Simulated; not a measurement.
**Run report: LiAg, single-point calculation**

The run: single-point calculation of LiAg (2 atoms in the cell). Method and program: DFT, PBEsol, plane waves, PAW, spin-polarised.

The structure derives from an entry of the Crystallography Open Database. Some settings of this run were made unusual or wrong on purpose. Figures and captions count atoms from 1; the log counts them from 0 in places.

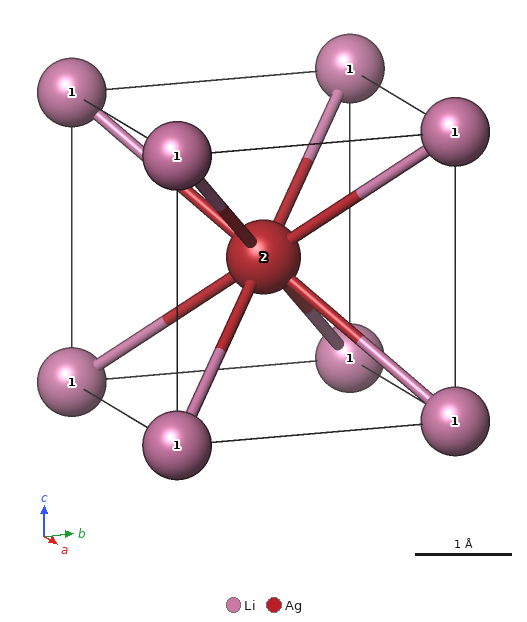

*The input geometry (ball-and-stick view of the cell of the calculation, seen slightly off an axis; atoms are numbered from 1 in the order of the input).*

Near neighbours in the crystal (not all of them lie inside the picture): Li has 8 Ag at 2.69 Å; Ag has 8 Li at 2.69 Å.

**Input**
```yaml
crystal:
  lattice:
    - [3.10733689362, 0.0, 0.0]
    - [0.0, 3.10733689362, 0.0]
    - [0.0, 0.0, 3.10733689362]
  atoms:
    - { symbol: Li, position: [0.0, 0.0, 0.0] }
    - { symbol: Ag, position: [0.5, 0.5, 0.5] }
kpoints:
  mp_grid: { grid: [12, 12, 12] }
scf:
  occupations: { method: fermi_dirac, width: 0.1 }
  max_iter: 75
hamiltonian:
  xc: pbesol
  pseudopotentials: { kind: paw }
output:
  forces: true
  stress: true
  eigenvalues: true
  eigenstates:
    nscf_kmesh: { grid: [16, 16, 16] }
    de_dk: true
    e_range: [-14, 14]
  optics:
    e_range: [0, 25]
    de: 0.2
    sigma: 0.15
    bands: { spectra_wanted_up_to: 25 }
    nscf_kmesh: { grid: [16, 16, 16] }
    drude_damping: 0.2
checkpoint:
  write: ck
  write_wavefunctions: false
magnetization:
  spin_polarized: true
  initial_magnetization: 1
```

Machine: 1 thread of Arm Neoverse V2, 24 GiB of memory available, shared host.

Run as:
```bash
dft run input.yaml --threads 1 --pin off --max-ram 3072MiB --backend cpu --events-out ev --progress --plain --runs-dir out
```

**The program's output**
```
Engine: dft, aarch64-unknown-linux-gnu
Pseudopotentials: kind: paw
Pseudopotential: Li, paw, valence charge 3, recommended cutoff 420 eV (normal), Li.paw
Pseudopotential: Ag, paw, valence charge 19, recommended cutoff 420 eV (normal), Ag.paw
Functional definition: PBEsol
  exchange = pbesol_x
  correlation = pbesol_c
Crystal: 2 atoms, lattice volume = 30.003 Å³
Basis set: ecut = 420 eV, 587 PW (Γ), exchange–correlation on 48×48×48 points (8 copies of the dense FFT grid, shifted against one another)
Bands: 16, of which v1, the nominal top of the filled ones, is band 11 counted from 1 (10 counted from 0)
Symmetry: 48 space group operations
Space group: Pm-3m (ITA 221), of the structure as read, at distance tolerance 3.1e-5 Å
Magnetic group: BNS 221.92 (UNI 1594), of the structure as read, at distance tolerance 3.1e-5 Å
k-points: 84 of 1728
Non-local potential: Li, projectors of the file, l = 0: 3, l = 1: 2, l = 2: 1
Non-local potential: Ag, projectors of the file, l = 0: 3, l = 1: 2, l = 2: 2, l = 3: 1
PAW form: soft (Blöchl's): semilocal exchange-correlation on the pseudo side does not see the compensation charge
PAW frozen core: Ag, regenerated for the run's functional, and the local potential with it (the file was generated under x = pbe(κ = 0.804, μ = 0.2195149727645171), c = pbe(β = 0.06672455060314922))
PAW one-centre angular grid: Li, 110 points (default); XC on 64 Gauss nodes
PAW one-centre angular grid: Ag, 590 points (default); XC on 64 Gauss nodes
Initial density: superposition of atomic densities (chi_scale 0.1, normalization cell, long waves kept (reshape's long-wave potential 0.00 eV rms))
Starting moments: Σ|m| = 1 μB on 2 of 2 sites
Initial wavefunctions: pseudopotential atomic-orbital guess
Functional: x = pbesol(κ = 0.804, μ = 0.12345679012345678), c = pbesol(β = 0.046)
SCF iter   1: F=—  HF=-7725.760698 eV  |F-HF|=—  |Δ(HF+E_count)|=         —  Δρ=7.28e-2 (↑7.28e-2 ↓6.51e-2)  dr2=5.04e0  dr2_m=4.68e-1  M=1.000 μB ∫|m|=1.000 μB  β_m=1.00  ethr=3.10e-3  ⟨swp⟩=4.6  Hψ=11690  notcnv=0
preconditioner: auto → none  [metal: Δε(μ)=0.004 eV  Ē_g=10.408 eV  σ=0.100 eV  W_gap=0.01  n_scr=6 (ndim 8)  ℏωp=23.5 eV  f_vac=0.000  D(μ)=0.81/eV (n_scr^D=6)  sad-step TF]
SCF iter   2: F=—  HF=-7725.525409 eV  |F-HF|=—  |Δ(HF+E_count)|=         —  Δρ=3.89e-2 (↑3.89e-2 ↓1.89e-2)  dr2=9.03e-1  dr2_m=1.23e-1  M=0.152 μB ∫|m|=0.156 μB  β_m=0.30  ethr=3.10e-3  ⟨swp⟩=2.6  Hψ=6051  notcnv=0  defer=64
Mixer restart at iter 2: flushing history
SCF iter   3: F=—  HF=-7725.496181 eV  |F-HF|=—  |Δ(HF+E_count)|=   2.92e-2  Δρ=2.24e-2 (↑1.55e-2 ↓2.24e-2)  dr2=7.49e-2  dr2_m=6.22e-2  M=0.128 μB ∫|m|=0.132 μB  β_m=0.30  ethr=3.10e-3  ⟨swp⟩=2.3  Hψ=4657  notcnv=0  defer=66
SCF iter   4: F=—  HF=-7725.555396 eV  |F-HF|=—  |Δ(HF+E_count)|=   5.92e-2  Δρ=1.43e-2 (↑1.11e-2 ↓1.43e-2)  dr2=2.72e-2  dr2_m=3.21e-2  M=0.103 μB ∫|m|=0.107 μB  β_m=0.30  ethr=3.41e-4  ⟨swp⟩=1.9  Hψ=4194  notcnv=0  defer=54
SCF iter   5: F=—  HF=-7725.583905 eV  |F-HF|=—  |Δ(HF+E_count)|=   2.85e-2  Δρ=7.80e-3 (↑7.75e-3 ↓7.80e-3)  dr2=1.45e-4  dr2_m=1.66e-2  M=0.083 μB ∫|m|=0.087 μB  β_m=0.30  ethr=1.24e-4  ⟨swp⟩=2.0  Hψ=5214  notcnv=0  defer=57
SCF iter   6: F=—  HF=-7725.604126 eV  |F-HF|=—  |Δ(HF+E_count)|=   2.02e-2  Δρ=5.68e-3 (↑5.54e-3 ↓5.68e-3)  dr2=6.79e-5  dr2_m=8.63e-3  M=0.066 μB ∫|m|=0.071 μB  β_m=0.30  ethr=6.61e-7  ⟨swp⟩=2.1  Hψ=3907  notcnv=0  defer=57
SCF iter   7: F=—  HF=-7725.614697 eV  |F-HF|=—  |Δ(HF+E_count)|=   1.06e-2  Δρ=4.08e-3 (↑4.03e-3 ↓4.08e-3)  dr2=2.87e-6  dr2_m=4.53e-3  M=0.053 μB ∫|m|=0.058 μB  β_m=0.30  ethr=3.09e-7  ⟨swp⟩=2.0  Hψ=4416  notcnv=0  defer=57
Mixer restart at iter 7: flushing history
spin-set hold released at iteration 7 (site moments contracting): the magnetisation degrees of freedom join the quasi-Newton model from the next iteration; the mixer history was flushed
SCF iter   8: F=—  HF=-7725.620178 eV  |F-HF|=—  |Δ(HF+E_count)|=   5.48e-3  Δρ=2.96e-3 (↑2.96e-3 ↓2.94e-3)  dr2=1.69e-7  dr2_m=2.39e-3  M=0.043 μB ∫|m|=0.048 μB  β_m=0.65  ethr=1.30e-8  ⟨swp⟩=2.5  Hψ=4645  notcnv=0  defer=57
SCF iter   9: F=—  HF=-7725.626804 eV  |F-HF|=—  |Δ(HF+E_count)|=   6.63e-3  Δρ=4.73e-4 (↑4.73e-4 ↓3.05e-4)  dr2=3.71e-5  dr2_m=3.49e-5  M=0.009 μB ∫|m|=0.013 μB  β_m=0.75  ethr=7.67e-10  ⟨swp⟩=3.9  Hψ=6930  notcnv=0  defer=56
SCF iter  10: F=—  HF=-7725.626925 eV  |F-HF|=—  |Δ(HF+E_count)|=   1.21e-4  Δρ=3.88e-4 (↑1.98e-4 ↓3.88e-4)  dr2=6.16e-5  dr2_m=1.17e-5  M=0.005 μB ∫|m|=0.007 μB  β_m=0.75  ethr=7.67e-10  ⟨swp⟩=3.1  Hψ=6451  notcnv=0  defer=56
SCF iter  11: F=—  HF=-7725.626947 eV  |F-HF|=—  |Δ(HF+E_count)|=   2.19e-5  Δρ=1.62e-4 (↑1.62e-4 ↓9.06e-5)  dr2=4.12e-6  dr2_m=3.78e-6  M=0.003 μB ∫|m|=0.004 μB  β_m=0.87  ethr=7.67e-10  ⟨swp⟩=3.0  Hψ=5591  notcnv=0  defer=56
SCF iter  12: F=—  HF=-7725.626962 eV  |F-HF|=—  |Δ(HF+E_count)|=   1.46e-5  Δρ=2.52e-5 (↑2.52e-5 ↓1.35e-5)  dr2=9.82e-8  dr2_m=9.01e-8  M=0.000 μB ∫|m|=0.001 μB  β_m=0.93  ethr=7.67e-10  ⟨swp⟩=2.9  Hψ=5022  notcnv=0  defer=56
SCF iter  13: F=—  HF=-7725.626962 eV  |F-HF|=—  |Δ(HF+E_count)|=   3.31e-7  Δρ=2.19e-6 (↑2.19e-6 ↓1.10e-6)  dr2=7.47e-10  dr2_m=6.31e-10  M=0.000 μB ∫|m|=0.000 μB  β_m=0.90  ethr=4.46e-10  ⟨swp⟩=2.0  Hψ=3671  notcnv=0  defer=56
SCF iter  14: F=-7725.626962 eV  HF=-7725.626962 eV  |F-HF|=1.82e-12  |Δ(HF+E_count)|=  9.00e-11  Δρ=9.03e-8 (↑9.03e-8 ↓5.16e-8)  dr2=1.42e-12  dr2_m=1.20e-12  M=0.000 μB ∫|m|=0.000 μB  ethr=1.00e-12  ⟨swp⟩=5.5  Hψ=12605  notcnv=0
SCF 1 converged in 14 iterations: F = -7725.626962 eV  dr2 = 1.42e-12
  greatest PAW one-centre occupation: 1.001 electrons in one spin orbital (limit 2), on the Ag atom at site 1 (counted from 0), in its partial waves of l = 0
```

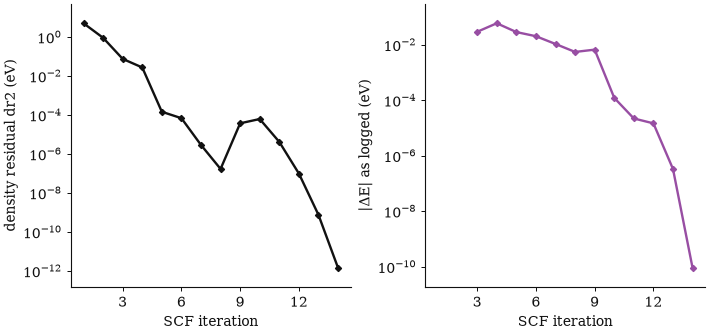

*Convergence of the self-consistent field: density residual dr2 and size of the energy change against the SCF iteration.*

The residual comes down, with one marked jump up, by a factor of about 200, at step 9.

```
WARN: the starting moments were not kept: the SCF closed with an absolute magnetisation of 1.4e-6 μB, where they sum to 1 μB in size (2 sites). That is at most 0.1 of that sum. Measured as dr2_m measures the in/out step, that magnetisation stands 2.4e-13 eV from none, at or under the dr2_threshold of 1.0e-11 eV: it is no larger than a step whose dr2_m would equal this threshold. The system may hold no moment; this SCF shows only that its start led to no more than that. To try another start: raise the starting moments (crystal.atoms[].spin, magnetization.per_species, magnetization.initial_magnetization, or on a non-collinear deck that types none of these the spinor_matrix: blocks that start its atoms; where the total moment is fixed, keep their sum and leave initial_magnetization as it is; typed ones take the place of any that the run laid by itself, positive ones on a crystal's lanthanoids without a Hubbard term where scf.initial_density.shell_occupations: [] is typed) or, if the notice of its spin-set hold's release reads "site moments contracting" or "site moments show no strong build", lengthen the hold (scf.mixing.spin_hold: { on: { confirm: 4 } }). Each may lead to a state that holds a moment. A second SCF, from the converged charge density, with the starting moments and any scf.initial_density.shell_occupations laid on it anew, would have followed, and was not run: the deck does not ask for one (magnetization.retry_lost_moments is false, the default). To let it run, set magnetization.retry_lost_moments: true and run the deck again, where that key's refused combinations let it; where memory then withholds it, that run's warning says so.
NSCF: frozen V_eff on 165 k-points
Optics k sum: 0 of 165 k-points
Optics k sum: 9 of 165 k-points
Optics k sum: 17 of 165 k-points
Optics k sum: 25 of 165 k-points
Optics k sum: 33 of 165 k-points
Optics k sum: 42 of 165 k-points
Optics k sum: 50 of 165 k-points
Optics k sum: 58 of 165 k-points
Optics k sum: 66 of 165 k-points
Optics k sum: 75 of 165 k-points
Optics k sum: 83 of 165 k-points
Optics k sum: 91 of 165 k-points
Optics k sum: 99 of 165 k-points
Optics k sum: 108 of 165 k-points
Optics k sum: 116 of 165 k-points
Optics k sum: 124 of 165 k-points
Optics k sum: 132 of 165 k-points
Optics k sum: 141 of 165 k-points
Optics k sum: 149 of 165 k-points
Optics k sum: 157 of 165 k-points
Optics k sum: 165 of 165 k-points
Optics k sum: 0 of 165 k-points
Optics k sum: 9 of 165 k-points
Optics k sum: 17 of 165 k-points
Optics k sum: 25 of 165 k-points
Optics k sum: 33 of 165 k-points
Optics k sum: 42 of 165 k-points
Optics k sum: 50 of 165 k-points
Optics k sum: 58 of 165 k-points
Optics k sum: 66 of 165 k-points
Optics k sum: 75 of 165 k-points
Optics k sum: 83 of 165 k-points
Optics k sum: 91 of 165 k-points
Optics k sum: 99 of 165 k-points
Optics k sum: 108 of 165 k-points
Optics k sum: 116 of 165 k-points
Optics k sum: 124 of 165 k-points
Optics k sum: 132 of 165 k-points
Optics k sum: 141 of 165 k-points
Optics k sum: 149 of 165 k-points
Optics k sum: 157 of 165 k-points
Optics k sum: 165 of 165 k-points
Optics k sum: 0 of 165 k-points
Optics k sum: 9 of 165 k-points
Optics k sum: 17 of 165 k-points
Optics k sum: 25 of 165 k-points
Optics k sum: 33 of 165 k-points
Optics k sum: 42 of 165 k-points
Optics k sum: 50 of 165 k-points
Optics k sum: 58 of 165 k-points
Optics k sum: 66 of 165 k-points
Optics k sum: 75 of 165 k-points
Optics k sum: 83 of 165 k-points
Optics k sum: 91 of 165 k-points
Optics k sum: 99 of 165 k-points
Optics k sum: 108 of 165 k-points
Optics k sum: 116 of 165 k-points
Optics k sum: 124 of 165 k-points
Optics k sum: 132 of 165 k-points
Optics k sum: 141 of 165 k-points
Optics k sum: 149 of 165 k-points
Optics k sum: 157 of 165 k-points
Optics k sum: 165 of 165 k-points
NSCF: frozen V_eff on 165 k-points
output.optics: what the bands over the 35 summed would add to eps1, eps2 and the energy-loss function is held between a lower and an upper bound (5 Lanczos steps). eps1, eps2 and their loss function (loss_summed_bands) are given on every row as the summed bands alone make them. Along an axis, on a row where the two bounds hold the loss function to about 1 % of the greater of itself and 0.5 % of |1/eps|, its cell (loss_completed) is given, with the completed eps1 and eps2 that it is formed of (a cell that is left empty reads nan in the table and null in the record). The two bounds hold it so along every axis on all 125 rows up to 25.000 eV. The run works to bound the rows up to 25.000 eV and no higher ones: a peak of the loss function over that energy may be left empty with no warning. To have the run work for it, set output.optics.bands.spectra_wanted_up_to to a higher energy. perfect_screening_sum, loss_f_sum_n_eff and, beside carriers, perfect_screening_limit are those of loss_summed_bands: over the bounded function the two sums would run over rows that are not all bounded, and lack what the bands left out lay past the top of the energy grid. Bounded is said of the bands left out alone, which are those that the basis at basis.ecutwfc holds: it says nothing of that cutoff, of the k-point mesh, of what the sum inside its cells errs by (eps2_relative_error), of the factors of all_electron_strengths, nor of how far the SCF is converged. The bands left out are taken at the k-points, and what their mean over the points' cells stands off that by is in neither bound: the run's estimate of it, which the test of a row counts in, is 0.03 % of |eps| at the most among the values given; where the mean stood off by over 0.5 % the points' spread read 0.1 to 3 times that
SCF converged after 14 iterations
Magnetization: 0.0000 μB (11.0000 up, 11.0000 down)
Absolute magnetization: 0.0000 μB (∫|ρ↑−ρ↓|, with the PAW one-centre terms)
Spin contamination: 0.0000 ħ² per cell (⟨S²⟩ above its minimum at these occupations)
Per-site moments (μB) at R_I (Å): [(2.2480761404992596e-7, 1.1100509837965118), (-3.8298140210938774e-8, 1.1100509837965118)]
Free energy (F): -7725.626962 eV
Harris-Foulkes:  -7725.626962 eV  (|F-HF|=1.82e-12)
Internal energy: -7725.605698 eV  (E = F + TS)
E sigma→0 (E₀):  -7725.616330 eV
Entropy (-TS):   -0.021264 eV (-10.632 meV/atom)
Fermi energy:    10.927437 eV
--- Per-component energies (eV) ---
  E_band       = -419.591369
  E_kinetic    = 550.315092
  E_local      = -2917.038168  (includes V_loc(G=0)·N_el)
  E_nonlocal   = 48.651290
  E_hartree    = 1284.907035
  E_xc         = -194.587586
  E_vxc        = -248.507413  (∫ρ·V_xc dr)
  E_paw        = -3853.922654  (= ΣΔE_a)
  E_vpaw       = -422.826464  (= ΣTr[D̂ρ^β])
  E_aug_tail   = 0.000305  (compensation charges beyond the density's cutoff)
  E_ewald      = -2644.253751
  E_core_change = 0.322739  (= ΣΔE_core)
  E_smearing   = -0.021264  (= −TS)
  E_closure    = 0.000000  (closes the sum)
  Σ components = -7725.626962   (vs F -7725.626962, Δ=0.00e0)
--- Forces (eV/Å), atoms counted from 1 ---
  atom   1  Li    -0.00000000    -0.00000000     0.00000000
  atom   2  Ag     0.00000000    -0.00000000     0.00000000
  max |Σ_I F_I| component: 1.44e-29 eV/Å
--- Stress (GPa, compression-positive) ---
       -0.030352       0.000000       0.000000
        0.000000      -0.030352       0.000000
        0.000000       0.000000      -0.030352
  P = ⅓ Tr σ = -0.0304 GPa (-0.304 kbar)
--- Band table (eV; the first three rows and the last of 168) ---
  k-point 0 ↑: bands = ["-81.2170", "-44.6916", "-44.6916", "-44.6916", "-34.1014", "4.5537", "5.4033", "5.4033", "6.9648", "6.9648", "6.9648", "17.9384", "17.9384", "17.9384", "22.8788", "22.8788"]
  k-point 1 ↑: bands = ["-81.2168", "-44.6940", "-44.6914", "-44.6914", "-34.1009", "4.6493", "5.4161", "5.4583", "6.9214", "6.9214", "6.9684", "17.2064", "18.1050", "18.1050", "22.8609", "23.5935"]
  k-point 2 ↑: bands = ["-81.2165", "-44.7006", "-44.6909", "-44.6909", "-34.0995", "4.8751", "5.4512", "5.6768", "6.8061", "6.8061", "6.9783", "15.7030", "18.5905", "18.5905", "22.8091", "24.8546"]
  k-point 83 ↓: bands = ["-81.2114", "-44.7213", "-44.7213", "-44.7213", "-34.0826", "5.3980", "5.3980", "5.3980", "7.5050", "7.5050", "15.3538", "15.3538", "15.3538", "17.4306", "17.4306", "17.4306"]
--- Fermi surface from the table of eigenstates, both spin states counted (twice the sheets' area in a run without spin) ---
  How far the three rows differ hints at the mesh's error and does not bound it.
  reading                E - E_F (eV)   area (Å⁻²)  resistivity times mean free path along x, y, z (Ω·m²), under one mean free path over the surface
  by tetrahedra                0.0093       32.855  9.3051e-16  9.3051e-16  9.3051e-16
  by the states' slopes       -0.0389       29.935  1.0213e-15  1.0213e-15  1.0213e-15
  on every second point        0.1059       27.602  1.1076e-15  1.1076e-15  1.1076e-15
```

**Outcome**

```csv
quantity,value
outcome,converged
space group (tolerance 0.01 Å),Pm-3m (221)
electrons treated,22
free energy,−7725.6270 eV
Fermi energy,10.927 eV
net moment of the cell,0.00 μB
integrated absolute moment,0.00 μB
pressure,−0.03 GPa
largest force (length of the vector),under 0.001 eV/Å
wall time,1.8 min
peak memory,1.1 GiB
```

**Notes**

This input holds a deliberate fault: a spin that needn't suit the system (`magnetization`). It hardly changed the energy here: the run converged to that of the sound run within 1 meV per atom. The program warns: the optical spectrum is taken on partly filled bands; starting moments were lost or changed.
